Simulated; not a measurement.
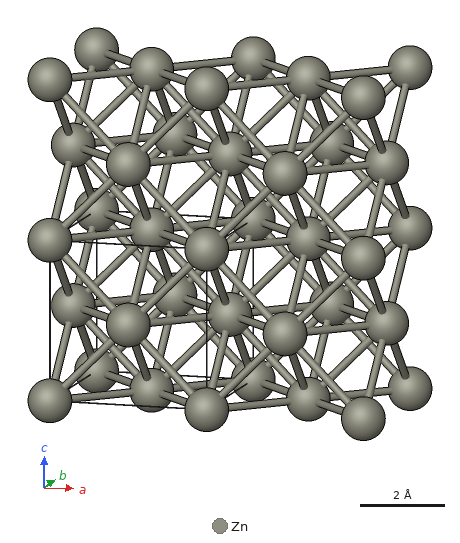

Reference structure: a symmetric starting cell of Zn. The picture is a ball-and-stick view of the conventional cell (4 times the calculation's cell), repeated 2 × 1 × 2 with one cell outlined, seen slightly off an axis. Lengths and directions refer to the drawn axes.

Level of theory: DFT PBE, scalar-relativistic, plane waves, PAW. Set-up: plane-wave cutoff 420 eV; k-point mesh 18 × 18 × 18; occupations gaussian; smearing width 0.1 eV; no spin polarisation.

The variant: The cell is strained by −7.2 % along [1 1 −1] and −1.2 % across it (volume −9.3 %), the atoms keeping their fractional coordinates. No relaxation follows. The starting cell wasn't computed here and needn't be at equilibrium, so the pressure needn't be due to the change alone.

Predict the response.

Answer. Near-neighbour distances before and after: Zn–Zn 2.779 → 2.636 to 2.746 Å. The space group (tolerance 0.01 Å) goes from Fm-3m (No. 225) to R-3m (No. 166). The pressure is 8.9 GPa (not all of it need come from the change, since the unchanged cell can be under pressure at this level too). The principal stresses (compression positive) are 9.6 GPa along [1 1 −1] and 8.5 GPa across it. All forces vanish by symmetry.

Drawn alike, the variant:

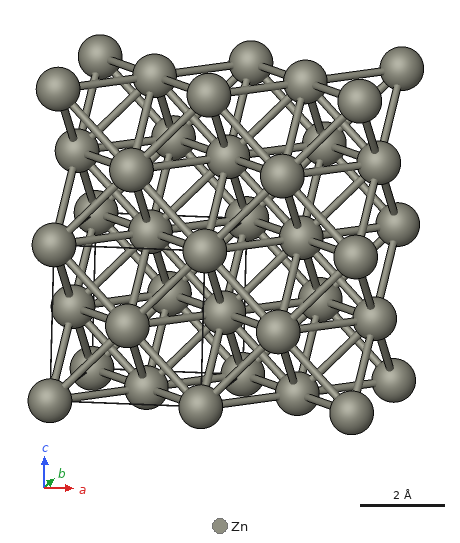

Run time: the PBE single point behind this took 15 s on one thread (processor not recorded). Command: `dft run input.yaml --threads 1 --pin off --max-ram 1331MiB --backend cpu --events-out ev --progress --plain --runs-dir out`. The program was a development build.
